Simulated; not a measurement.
# TaPbSe2: structure and electronic properties, part 3 of 4

The task, for TaPbSe2: find the equilibrium cell, see whether it has a gap, which orbitals make up the states near it and how charge is shared and compare with the cell as listed.

DFT PBE, scalar-relativistic, plane waves, PAW. Earlier steps stand in the parts before.

## (5) Bands, states and charges

Input file input.yaml:

```yaml
crystal:
  lattice:
    - [3.482691428, 0.0, 0.0]
    - [-1.741345714, 3.0160992502, 0.0]
    - [0.0, 0.0, 9.4952399174]
  atoms:
    - { symbol: Ta, position: [0.0, 0.0, 0.5] }
    - { symbol: Pb, position: [0.6666666667, 0.3333333333, 0.0] }
    - { symbol: Se, position: [0.6666666667, 0.3333333333, 0.3253824525] }
    - { symbol: Se, position: [0.6666666667, 0.3333333333, 0.6746175475] }
basis:
  ecutwfc: 420
kpoints:
  mp_grid: { grid: [15, 15, 6] }
  band_path:
    path:
      - [[0.0, 0.0, 0.0], [0.5, 0.0, 0.0], [0.33333333, 0.33333333, 0.0], [0.0, 0.0, 0.0], [0.0, 0.0, 0.5], [0.5, 0.0, 0.5], [0.33333333, 0.33333333, 0.5], [0.0, 0.0, 0.5]]
      - [[0.5, 0.0, 0.5], [0.5, 0.0, 0.0]]
      - [[0.33333333, 0.33333333, 0.5], [0.33333333, 0.33333333, 0.0]]
    npoints: 14
hamiltonian:
  xc: pbe
scf:
  occupations: { method: gaussian, width: 0.1 }
  n_extra_bands: 10
output:
  forces: true
  stress: true
  eigenvalues: true
  populations: true
  dos: { projected: true, de: 0.02, nscf_kmesh: { grid: [23, 23, 9] } }
  bader: true
  write_density: true
  write_potential: true
  elf: true
  volumetric_format: npy
```

Started as:

```
> dft run input.yaml --threads 1 --pin off --max-ram 2560MiB --backend cpu --events-out ev --progress --plain --runs-dir out
```

The program printed:

```text
Warning: RAYON_NUM_THREADS=1 ignored (pool sized by the plan → 1); use --threads N
scf.n_extra_bands = 10 over 30 filled bands (N_el = 59.0): the run solves 40 bands
Engine: dft, x86_64-unknown-linux-gnu
Pseudopotentials: kind: paw
Pseudopotential: Ta, paw, valence charge 13, recommended cutoff 420 eV (normal), Ta.paw
Pseudopotential: Pb, paw, valence charge 14, recommended cutoff 420 eV (normal), Pb.paw
Pseudopotential: Se, paw, valence charge 16, recommended cutoff 420 eV (normal), Se.paw
Functional definition: PBE
  parameter kappa = 0.804
  parameter beta = 0.06672455060314922
  exchange = pbe_x(kappa = kappa, mu = beta*pi^2/3)
  correlation = pbe_c(beta = beta)
Crystal: 4 atoms, lattice volume = 99.739 Å³
Basis set: ecut = 420 eV, 1921 PW (Γ), exchange–correlation on 48×48×128 points (8 copies of the dense FFT grid, shifted against one another)
Bands: 40, of which v1, the nominal top of the filled ones, is band 30 counted from 1 (29 counted from 0)
Symmetry: 12 space group operations
Space group: P-6m2 (ITA 187), of the structure as read, at distance tolerance 4.6e-5 Å
k-points: 108 of 1350 (time reversal used)
Non-local potential: Ta, projectors of the file, l = 0: 3, l = 1: 2, l = 2: 2, l = 3: 1
Non-local potential: Pb, projectors of the file, l = 0: 2, l = 1: 2, l = 2: 2, l = 3: 2
Non-local potential: Se, projectors of the file, l = 0: 2, l = 1: 2, l = 2: 3, l = 3: 1
PAW form: soft (Blöchl's): semilocal exchange-correlation on the pseudo side does not see the compensation charge
PAW one-centre angular grid: Ta, 590 points (default); XC on 64 Gauss nodes
PAW one-centre angular grid: Pb, 590 points (default); XC on 64 Gauss nodes
PAW one-centre angular grid: Se, 590 points (default); XC on 64 Gauss nodes
Initial density: superposition of atomic densities (neutral atoms: chi_scale 0, normalization atom), corrected by the library's trained network
Initial wavefunctions: pseudopotential atomic-orbital guess
Functional: x = pbe(κ = 0.804, μ = 0.2195149727645171), c = pbe(β = 0.06672455060314922)
SCF iter   1: F=—  HF=-32779.473506 eV  |F-HF|=—  |Δ(HF+E_count)|=         —  Δρ=2.97e-3  dr2=2.42e-2  ethr=1.77e-3  ⟨swp⟩=7.1  Hψ=18657  notcnv=0  defer=39
preconditioner: auto → LDOS  [metal: Δε(μ)=0.036 eV  Ē_g=13.768 eV  σ=0.100 eV  W_gap=0.20  n_scr=36 (ndim 8)  ℏωp=20.7 eV  f_vac=0.031  D(μ)=1.59/eV (n_scr^D=4)  β→1.0]
SCF iter   2: F=—  HF=-32779.475643 eV  |F-HF|=—  |Δ(HF+E_count)|=   2.14e-3  Δρ=7.13e-4  dr2=8.96e-4  ethr=4.10e-5  ⟨swp⟩=1.9  Hψ=5555  notcnv=0  defer=69
SCF iter   3: F=—  HF=-32779.475663 eV  |F-HF|=—  |Δ(HF+E_count)|=   2.05e-5  Δρ=5.03e-4  dr2=7.49e-4  ethr=1.52e-6  ⟨swp⟩=2.0  Hψ=7020  notcnv=0  defer=69
SCF iter   4: F=—  HF=-32779.475513 eV  |F-HF|=—  |Δ(HF+E_count)|=   1.51e-4  Δρ=6.82e-5  dr2=6.72e-6  ethr=1.27e-6  ⟨swp⟩=2.0  Hψ=4793  notcnv=0  defer=69
SCF iter   5: F=—  HF=-32779.475508 eV  |F-HF|=—  |Δ(HF+E_count)|=   4.23e-6  Δρ=1.48e-5  dr2=1.78e-7  ethr=1.14e-8  ⟨swp⟩=2.0  Hψ=5577  notcnv=0  defer=69
SCF iter   6: F=-32779.475508 eV  HF=-32779.475508 eV  |F-HF|=5.44e-9  |Δ(HF+E_count)|=   1.12e-7  Δρ=4.27e-6  dr2=1.42e-8  ethr=1.69e-10  ⟨swp⟩=13.9  Hψ=30617  notcnv=0
SCF 1 converged in 6 iterations: F = -32779.475508 eV  dr2 = 1.42e-8
NSCF: frozen V_eff on 129 k-points
NSCF: frozen V_eff on 280 k-points
SCF converged after 6 iterations
Free energy (F): -32779.475508 eV
Harris-Foulkes:  -32779.475508 eV  (|F-HF|=5.44e-9)
Internal energy: -32779.467592 eV  (E = F + TS)
E sigma→0 (E₀):  -32779.471550 eV
Entropy (-TS):   -0.007916 eV (-1.979 meV/atom)
Fermi energy:    10.901664 eV
--- Per-component energies (eV) ---
  E_band       = -940.262304
  E_kinetic    = 892.237180
  E_local      = -7746.118243  (includes V_loc(G=0)·N_el)
  E_nonlocal   = -827.681263
  E_hartree    = 3642.155456
  E_xc         = -648.281349
  E_vxc        = -533.777144  (∫ρ·V_xc dr)
  E_paw        = -22624.437329  (= ΣΔE_a)
  E_vpaw       = -9.234246  (= ΣTr[D̂ρ^β])
  E_aug_tail   = -0.000859  (compensation charges beyond the density's cutoff)
  E_ewald      = -5467.341185
  E_smearing   = -0.007916  (= −TS)
  E_closure    = 0.000000  (closes the sum)
  Σ components = -32779.475508   (vs F -32779.475508, Δ=0.00e0)
--- Forces (eV/Å), atoms counted from 1 ---
  atom   1  Ta     0.00000000     0.00000000     0.00000000
  atom   2  Pb    -0.00000000     0.00000000     0.00000000
  atom   3  Se     0.00000000     0.00000000    -0.00307981
  atom   4  Se     0.00000000     0.00000000     0.00307981
  max |Σ_I F_I| component: 7.75e-17 eV/Å
--- Stress (GPa, compression-positive) ---
        0.003313      -0.000000       0.000000
       -0.000000       0.003313       0.000000
        0.000000       0.000000       0.013711
  P = ⅓ Tr σ = 0.0068 GPa (0.068 kbar)
--- Band table (eV; the first three rows and the last of 108) ---
  k-point 0: bands = ["-57.2857", "-36.8100", "-36.8083", "-36.8083", "-36.8077", "-36.8073", "-36.8073", "-36.7884", "-36.7884", "-36.7882", "-36.7882", "-23.7973", "-23.7250", "-23.7250", "-6.2940", "-6.1690", "-6.1690", "-6.0685", "-6.0685", "-3.6518", "-2.5333", "0.6612", "5.2398", "7.1504", "8.5664", "8.5664", "9.5624", "9.5624", "11.4545", "12.8109", "13.6810", "13.6810", "13.7047", "13.7047", "14.8702", "17.5734", "17.8794", "17.8794", "19.4836", "20.5672"]
  k-point 1: bands = ["-57.2857", "-36.8100", "-36.8083", "-36.8083", "-36.8077", "-36.8072", "-36.8072", "-36.7884", "-36.7884", "-36.7882", "-36.7882", "-23.7973", "-23.7250", "-23.7250", "-6.2935", "-6.1690", "-6.1690", "-6.0685", "-6.0685", "-3.6495", "-2.5456", "0.7040", "4.9983", "7.5378", "8.5673", "8.5673", "9.5605", "9.5605", "11.1506", "12.7654", "13.6677", "13.6677", "13.7227", "13.7227", "15.0398", "17.5348", "17.8684", "17.8684", "19.7295", "20.5638"]
  k-point 2: bands = ["-57.2857", "-36.8100", "-36.8083", "-36.8083", "-36.8077", "-36.8072", "-36.8072", "-36.7884", "-36.7884", "-36.7882", "-36.7882", "-23.7973", "-23.7250", "-23.7250", "-6.2926", "-6.1690", "-6.1690", "-6.0685", "-6.0685", "-3.6449", "-2.5699", "0.7932", "4.6311", "8.3501", "8.5692", "8.5692", "9.5567", "9.5567", "10.4052", "12.7160", "13.6550", "13.6550", "13.7450", "13.7450", "15.3147", "17.4674", "17.8463", "17.8463", "20.3550", "20.5590"]
  k-point 107: bands = ["-57.2777", "-36.8090", "-36.8089", "-36.8085", "-36.8078", "-36.8077", "-36.8065", "-36.7873", "-36.7871", "-36.7871", "-36.7870", "-23.8698", "-23.8427", "-23.7518", "-6.1584", "-6.1583", "-6.1209", "-6.0577", "-6.0577", "-1.9694", "-1.7621", "3.8853", "5.8866", "5.8943", "6.4918", "6.6950", "7.4872", "8.9366", "9.7406", "9.9863", "11.2886", "12.7509", "13.1234", "14.4304", "15.5872", "15.8700", "16.0230", "16.0274", "19.7606", "19.7788"]
--- Löwdin populations: 4 sites ---
  site symbol       q [e]
     0     Ta     12.5814
     1     Pb     13.8583
     2     Se     16.1776
     3     Se     16.1776
  spilling = 0.003476 (of n_electrons = 59.000000)
--- Bader charges: 4 sites ---
  site symbol  charge [e]  shift [e]
     0     Ta      1.4256     0.0056
     1     Pb      0.2883     0.0000
     2     Se     -0.8569     0.0028
     3     Se     -0.8569     0.0028
  estimated error of the sums over rays = 9.2e-4 e
```

Run time: 3.8 min. Hardware: 1 thread of Intel Xeon Platinum 8175M at 2.50GHz (Skylake/Cascade Lake), shared host; peak memory 1 GiB.

By site:

```
atom  Löwdin electrons  Bader charge (e)  Bader volume (Å³)
 Ta1             12.58             +1.43               14.9
 Pb2             13.86             +0.29               32.8
 Se3             16.18             -0.86               26.0
 Se4             16.18             -0.86               26.0
```

The Löwdin counts miss 0.21 of the 59 electrons, which the atomic orbitals do not span, so they are no charges.

From bands.tsv, the levels nearest the Fermi level at the path's corners, in eV from the Fermi level:

| point | band 27 | band 28 | band 29 | band 30 | band 31 | band 32 | band 33 | band 34 |
| --- | --- | --- | --- | --- | --- | --- | --- | --- |
| Γ | -1.34 | -1.34 | 0.55 | 1.91 | 2.78 | 2.78 | 2.80 | 2.80 |
| M | -2.93 | -2.76 | -1.53 | -0.55 | 2.46 | 2.86 | 3.20 | 3.87 |
| K | -3.29 | -3.06 | -1.14 | -1.10 | 0.53 | 1.86 | 2.92 | 3.16 |
| Γ | -1.34 | -1.34 | 0.55 | 1.91 | 2.78 | 2.78 | 2.80 | 2.80 |
| A | -1.35 | -1.35 | -1.18 | 1.80 | 2.75 | 2.75 | 2.85 | 2.85 |
| L | -2.70 | -1.77 | -1.51 | -0.89 | 2.62 | 2.89 | 2.99 | 3.44 |
| H | -3.41 | -1.97 | -1.16 | -0.92 | 0.39 | 1.85 | 2.22 | 3.53 |
| A | -1.35 | -1.35 | -1.18 | 1.80 | 2.75 | 2.75 | 2.85 | 2.85 |
| L | -2.70 | -1.77 | -1.51 | -0.89 | 2.62 | 2.89 | 2.99 | 3.44 |
| M | -2.93 | -2.76 | -1.53 | -0.55 | 2.46 | 2.86 | 3.20 | 3.87 |
| H | -3.41 | -1.97 | -1.16 | -0.92 | 0.39 | 1.85 | 2.22 | 3.53 |
| K | -3.29 | -3.06 | -1.14 | -1.10 | 0.53 | 1.86 | 2.92 | 3.16 |

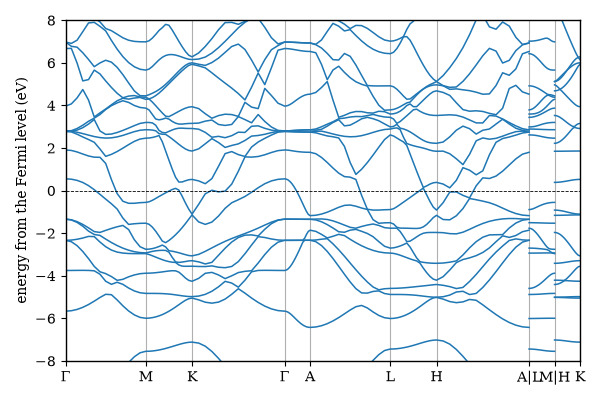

Bands along the path. Deeper bands lie below the window drawn.

States per cell in windows of 1 eV, from dos.tsv and pdos.tsv (zero at the Fermi level):

| from | to | total | Ta 5d | Pb 6p | Se 4p |
| --- | --- | --- | --- | --- | --- |
| -8 | -7 | 0.86 | 0.01 | 0.05 | 0.08 |
| -7 | -6 | 0.10 | 0.02 | 0.01 | 0.06 |
| -6 | -5 | 1.82 | 0.31 | 0.06 | 1.14 |
| -5 | -4 | 2.87 | 0.57 | 0.11 | 1.93 |
| -4 | -3 | 2.34 | 0.51 | 0.13 | 1.59 |
| -3 | -2 | 3.74 | 0.79 | 0.49 | 2.32 |
| -2 | -1 | 2.14 | 0.33 | 0.52 | 1.16 |
| -1 | 0 | 2.04 | 1.20 | 0.39 | 0.30 |
| 0 | 1 | 0.95 | 0.33 | 0.43 | 0.09 |
| 1 | 2 | 1.66 | 0.49 | 0.81 | 0.15 |
| 2 | 3 | 3.80 | 2.12 | 0.70 | 0.64 |
| 3 | 4 | 4.04 | 1.75 | 0.78 | 0.95 |
| 4 | 5 | 2.46 | 0.66 | 0.51 | 0.57 |
| 5 | 6 | 1.45 | 0.16 | 0.32 | 0.22 |

Below -8 eV lie 43 or so more states.

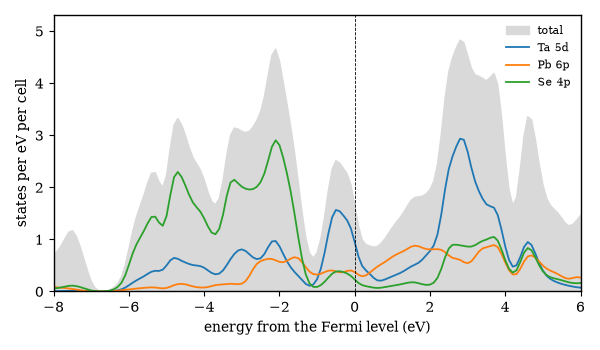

Total and projected density of states, smoothed over about 0.40 eV.

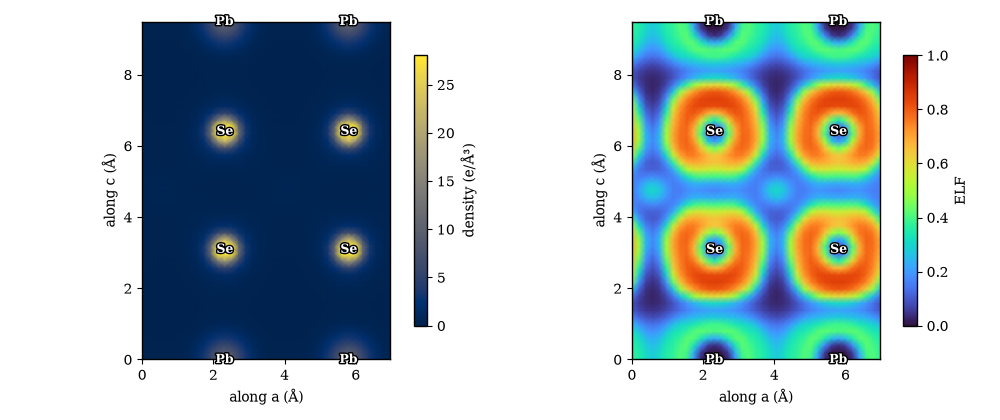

Density (left) and ELF (right) in a lattice plane of the grid's cell (edges 3.48 and 9.50 Å, at 0.333 of the third edge), which holds Pb and Se. Only atoms in the plane are labelled; the density scale stops at 28.05 e/Å³. Both are smooth fields of the valence electrons: close to the nuclei they are not physical.

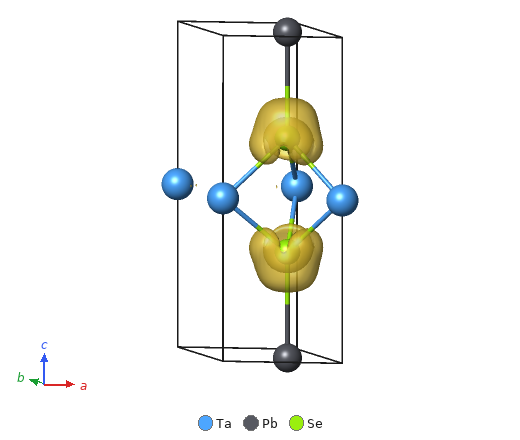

Surface of ELF = 0.76, drawn in one cell.

The highest ELF values outside the cores: 0.85 in the shell around Se, 0.9 Å from Se; 0.82 on the Se–Ta line, 0.9 Å from Se; 0.51 between the atoms, 2.0 Å from Ta.

## (6) The cell as listed, for comparison

Input file input.yaml:

```yaml
crystal:
  lattice:
    - [3.4400011306, 0.0, 0.0]
    - [-1.7200005653, 2.9791283681, 0.0]
    - [0.0, 0.0, 9.35]
  atoms:
    - { symbol: Ta, position: [0.0, 0.0, 0.5] }
    - { symbol: Pb, position: [0.6666666667, 0.3333333333, 0.0] }
    - { symbol: Se, position: [0.6666666667, 0.3333333333, 0.31] }
    - { symbol: Se, position: [0.6666666667, 0.3333333333, 0.69] }
basis:
  ecutwfc: 420
kpoints:
  mp_grid: { grid: [15, 15, 6] }
hamiltonian:
  xc: pbe
scf:
  occupations: { method: gaussian, width: 0.1 }
output:
  forces: true
  stress: true
  eigenvalues: true
  populations: true
```

Started as:

```
> dft run input.yaml --threads 1 --pin off --max-ram 2560MiB --backend cpu --events-out ev --progress --plain --runs-dir out
```

The program printed, shortened:

```text
Warning: RAYON_NUM_THREADS=1 ignored (pool sized by the plan → 1); use --threads N
[...]
[... 5 set-up lines as earlier in the session ...]
[...]
Crystal: 4 atoms, lattice volume = 95.821 Å³
[...]
  atom   4  Se     0.00000000    -0.00000000    -1.67888928
[...]
--- Stress (GPa, compression-positive) ---
       -0.552211       0.000000       0.000000
        0.000000      -0.552211       0.000000
        0.000000       0.000000      -1.572551
  P = ⅓ Tr σ = -0.8923 GPa (-8.923 kbar)
--- Band table (eV; the first three rows and the last of 108) ---
[...]
--- Löwdin populations: 4 sites ---
  site symbol       q [e]
     0     Ta     12.5605
     1     Pb     13.8522
     2     Se     16.1887
     3     Se     16.1887
  spilling = 0.003557 (of n_electrons = 59.000000)
```

It took 45 s on 1 thread of Intel Xeon Platinum 8175M at 2.50GHz (Skylake/Cascade Lake), shared host; peak memory 0.65 GiB.

Per atom:

```
atom  Löwdin electrons
 Ta1             12.56
 Pb2             13.85
 Se3             16.19
 Se4             16.19
```

The Löwdin counts miss 0.21 of the 59 electrons, which the atomic orbitals do not span, so they are no charges.

(Continued in part 4 of 4.)
